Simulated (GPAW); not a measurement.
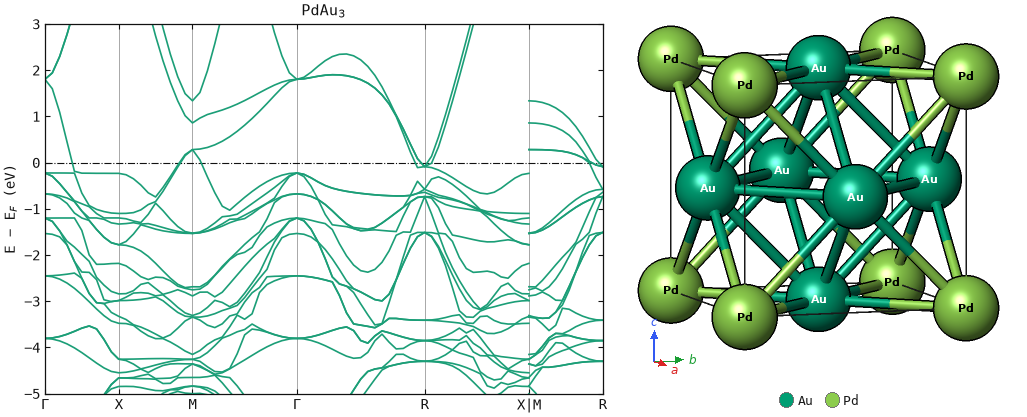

Band structure, beside the structure. Energies are counted from the Fermi level.

The material is PdAu3, space group Pm-3m, 4 atoms in the cell; cubic a = 4.071 Å.

GPAW; PBEsol, PAW data sets generated in the run's folder for this functional, no spin polarisation, no spin-orbit coupling, 7×7×7 k mesh, 600 eV cutoff, Fermi-Dirac smearing of 0.05 eV.

### Does this material conduct, going by its bands?

A metal: bands cross the Fermi level along this path.

### Which levels at M lie nearest to the Fermi level?

At M the nearest levels lie 1.53 eV below and 0.28 eV above the Fermi level.

Spin-orbit coupling is left out, which matters for Au. The cell comes from a database of computed structures, and whether it is the stable form of this composition wasn't checked. Bands are joined in order of energy, so crossings between the computed points show as kinks or gaps.

Time and hardware: the PBEsol band structure behind this (4 atoms in its input) took 80 s (wall time) on one thread of Intel Xeon 6975P-C (Granite Rapids). The host was shared, so the time is rough.
